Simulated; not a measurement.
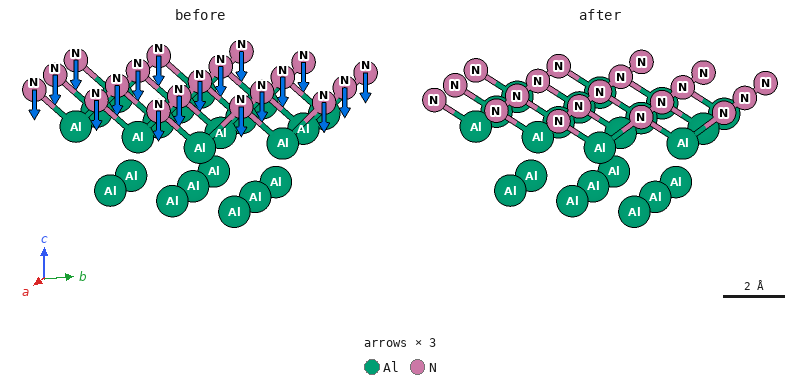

The structure of a slab of composition Al$_{9}$N (cut from the P6_3/mmc phase) before (left) and after (right) a constrained relaxation, at one scale. The blue arrows give the displacements, 3 times their true length.

Style: ball-and-stick. Shown: the atoms within 5.8 Å of the atom that moves most (axes of the 2 × 3 repeat of the cell, outlined in the plane, without the vacuum), slightly off an axis.

Case: N over the place (0/4, 2/4) of the surface cell, its height relaxed. The slab is the (0 0 1) face of Al with N on it. 9 atoms are held fixed.

All numbers below come from an electronic-structure code, DFT PBEsol, scalar-relativistic, plane waves, PAW.

Input
```yaml
crystal:
  lattice:
    - [2.8362844918, 0.0, 0.0]
    - [-1.4181422459, 2.4562944222, 0.0]
    - [0.0, 0.0, 37.6442989108]
  atoms:
    - { symbol: Al, position: [0.3333333333, 0.6666666667, 0.2257978033] }
    - { symbol: Al, position: [0.0, 0.0, 0.2877072406] }
    - { symbol: Al, position: [0.6666666667, 0.3333333333, 0.3496166779] }
    - { symbol: Al, position: [0.0, 0.0, 0.4115261153] }
    - { symbol: Al, position: [0.3333333333, 0.6666666667, 0.4729161237] }
    - { symbol: Al, position: [0.0, 0.0, 0.5342805556] }
    - { symbol: Al, position: [0.6666666667, 0.3333333333, 0.5966221375] }
    - { symbol: Al, position: [0.0, 0.0, 0.6583877038] }
    - { symbol: Al, position: [0.3333333333, 0.6666666667, 0.7209215701] }
    - { symbol: "N", position: [0.3333333333, 1.1666666667, 0.7554553517] }
basis:
  ecutwfc: 420
kpoints:
  mp_grid: { grid: [12, 12, 1] }
hamiltonian:
  xc: pbesol
scf:
  occupations: { method: gaussian, width: 0.1 }
output:
  forces: true
  eigenvalues: true
  write_density: true
  write_potential: true
  elf: true
  volumetric_format: npy
relax:
  adjacent_minimum: "off"
  f_tol: 0.02
  max_steps: 25
  constraints: [{ sites: [0, 1, 2, 3, 4, 5, 6, 7, 8] }, { site: 9, fix: xy }]
efield:
  axis: 3
  dipole_correction: true
  ramp_width: 0.04
```

Launched with:
```bash
dft run input.yaml --threads 1 --pin off --max-ram 2560MiB --backend cpu --events-out ev --progress --plain --runs-dir out
```

**Summarise the run.**

The atom that moves furthest is N10 (0.34 Å along the normal (−c)). Al stays in place. The cell doesn't change. Among the contacts that change: Al9–N10 1.924 → 1.710 Å. Bond angles that change, for instance: Al9–N10–Al9 95.0° → 112.0°, N10–Al9–N10 95.0° → 112.0°. Over 4 accepted moves (5 points after the start) the energy falls by 0.566 eV per cell of the calculation. Largest force component left free by the constraints: 2.8 eV/Å at the start, 0.02 eV/Å at the end. 1 step only repeated the SCF at the same geometry.

Limits of the set-up: the periodic images lie only 2.8 Å apart, so the values are limited by the cell's size.

The PBEsol relaxation behind this (10 atoms in its input) needed 4.4 min of wall time on one thread of Intel Xeon at 2.7 GHz, with a peak memory of 0.6 GiB. The host was shared, so the time is rough. The program was a development build.
